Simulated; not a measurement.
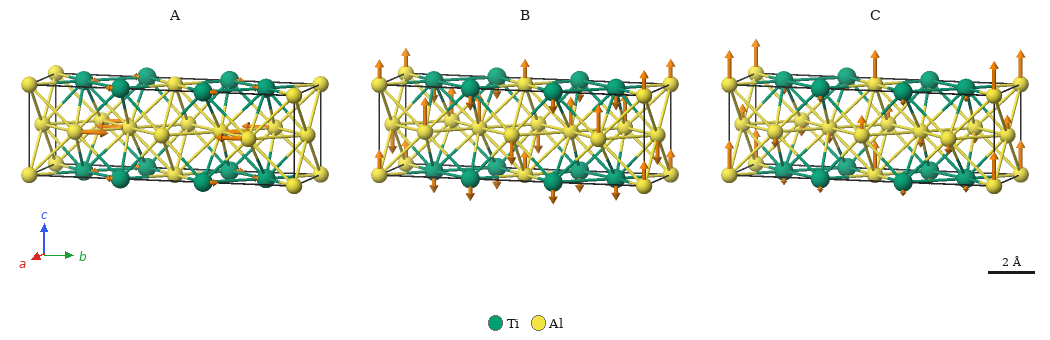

Modes of crystalline TiAl$_{2}$, space group Cmmm (No. 65), at the zone centre. The orange arrows give the relative displacements of the atoms. A ball-and-stick model of the conventional cell (2 times the calculation's cell), seen slightly off an axis. Lengths and directions refer to the drawn axes.

Computed with DFT PBEsol, scalar-relativistic, plane waves, PAW.

The frequencies depend somewhat on the k-mesh and the smearing.

Give the symmetry species and the selection rules of each.

A is A_g, Raman-active by symmetry (309 cm⁻¹). B is B₁u, infrared-active by symmetry (307 cm⁻¹). C is B₁u, infrared-active by symmetry (236 cm⁻¹). The crystal has a centre of inversion, so no mode is both. In a metal the free carriers screen the infrared response.

Time and hardware: a run of the PBEsol phonon calculation behind this needed 5.6 min (wall time) on 2 threads of Intel Xeon Platinum 8259CL (Skylake/Cascade Lake), with a peak memory of 1.9 GiB. The host was shared, so the time is rough. The program was a development build.
